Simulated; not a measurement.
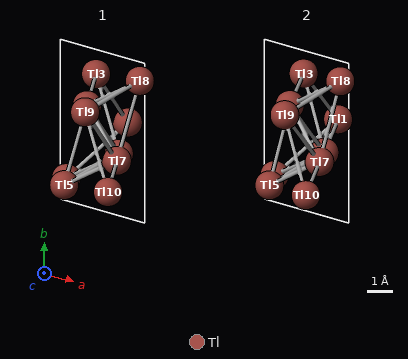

Two geometries of a slab of composition Tl (cut from the P6_3/mmc phase), drawn at one scale. One is the start of a relaxation, the other its converged end. The picture is a ball-and-stick view of the cell of the calculation, outlined in the plane, without the vacuum, seen along the c axis.

All numbers below come from DFT PBEsol, scalar-relativistic, plane waves, PAW. Set-up: plane-wave cutoff 420 eV; k-point mesh 10 × 6 × 1; occupations gaussian; smearing width 0.1 eV; no spin polarisation; dipole correction; atoms relaxed in a fixed cell; force threshold 0.02 eV/Å; at most 60 steps.

Question: Which of the two is the end point?

Answer: Structure 2 is the relaxed one. Case: (1 0 1) slab, atoms relaxed. The slab is the (1 0 1) face of Tl. Over 6 geometry steps the energy falls by 26.3 meV per cell of the calculation. Largest force component: 0.074 eV/Å at the start, 0.0049 eV/Å at the end. The largest moves relative to the structure's centre, 0.30 Å, are those of Tl atoms. The cell doesn't change. Among the contacts that change: Tl–Tl 3.526 → 3.385 Å, Tl–Tl 3.526 → 3.434 Å, Tl–Tl 3.355 → 3.426 Å, Tl–Tl 3.526 → 3.457 Å. The run took 17 min on 1 thread of Intel(R) Xeon(R) Platinum 8488C (Sapphire Rapids), with other jobs on the host, peak memory 1.3 GiB.
